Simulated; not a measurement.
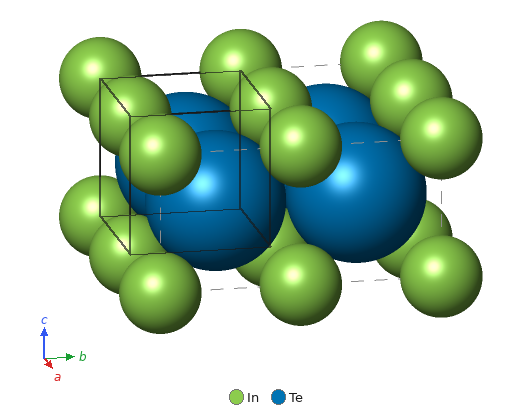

An orthographic space-filling view of the structure, slightly off an axis. The drawing covers 2×2×1 cells, and the solid lines enclose one conventional unit cell.

What structure is drawn here?

It has the composition InTe. The space group is Pm-3m (No. 221); the lattice is primitive cubic. Type of structure: caesium chloride (CsCl, B2) type. Atoms per cell: 2 (1 In, 1 Te). Each In atom has eight Te in a cubic arrangement around it. The coordination shell of Te holds eight In in a cubic arrangement.

The structure was taken from a structure as deposited in the Crystallography Open Database. The cell was then set to another volume. The program was used for an electronic-structure calculation on it.

At this level of theory the cell isn't at rest (compressed, at 6 GPa), so its distances can differ from those at equilibrium, the more so the softer the solid.

Timing: the PBE single point behind this (2 atoms in its input) took 0.26 s on 8 threads of AMD EPYC 9R45 (Zen 5), with a peak memory of 0.48 GiB. The host was shared, so the time is rough. The program was a development build.
